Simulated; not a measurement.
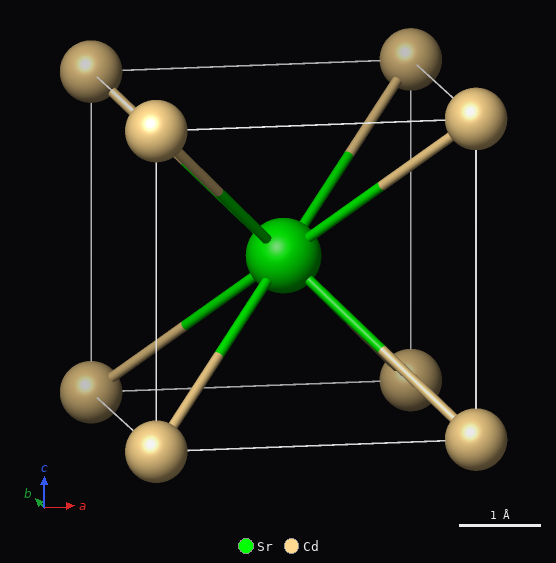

An orthographic ball-and-stick view of the structure, slightly off an axis. The frame is the conventional unit cell; atoms at its boundary are shown with their periodic copies. Cell: a = 4.07 Å, b = 4.07 Å, c = 4.07 Å, α = 90.00°, β = 90.00°, γ = 90.00°.

The structure comes from a structure as deposited in the Crystallography Open Database. Earlier steps of the study may have refined or changed the cell and positions. A calculation with the program used it as input.

**Characterise what is shown.**

Composition: SrCd. The space group is Pm-3m (No. 221); the lattice is primitive cubic. This arrangement goes by the name caesium chloride (CsCl, B2) type. The cell has 2 atoms, namely 1 Sr, 1 Cd. Sr is surrounded by eight Cd in a cubic arrangement at about 3.5 Å. The Cd atoms are each bonded to eight Sr in a cubic arrangement at about 3.5 Å. The bonds build a three-dimensional framework.

Theory: DFT PBEsol, scalar-relativistic, plane waves, PAW. Numerical settings: an energy cutoff of 420 eV, k-grid 10×10×10, Gaussian smearing of 0.1 eV, no spin polarisation.

**Is the electronic structure metallic or gapped?**

No gap: in this calculation bands cross the Fermi level.

**What does a Bader analysis give?**

Sr +1.15 e; Cd -1.15 e.

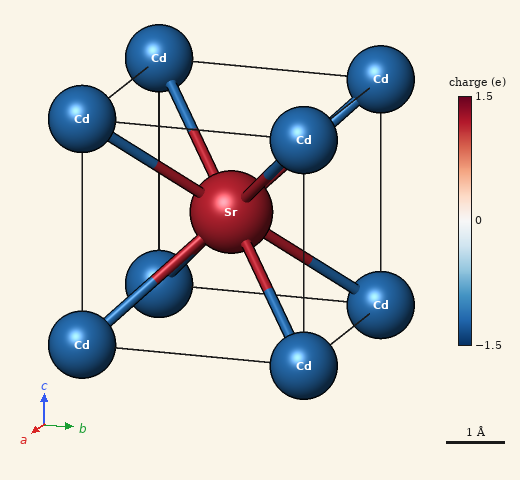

The atoms coloured by those charges. The run's cell of 2 atoms is drawn.

**Are forces and stress small enough to call this relaxed?**

No. All forces vanish to within 0.01 eV/Å. The pressure is -1.6 GPa, so the cell would contract.

The PBEsol single point behind this (2 atoms in its input) took 19 s on one thread of Arm Neoverse V1. The command was `dft run input.yaml --threads 1 --pin off --max-ram 2560MiB --backend cpu --events-out ev --progress --plain --runs-dir out`. The host was shared, so the time is rough. The program was a development build.
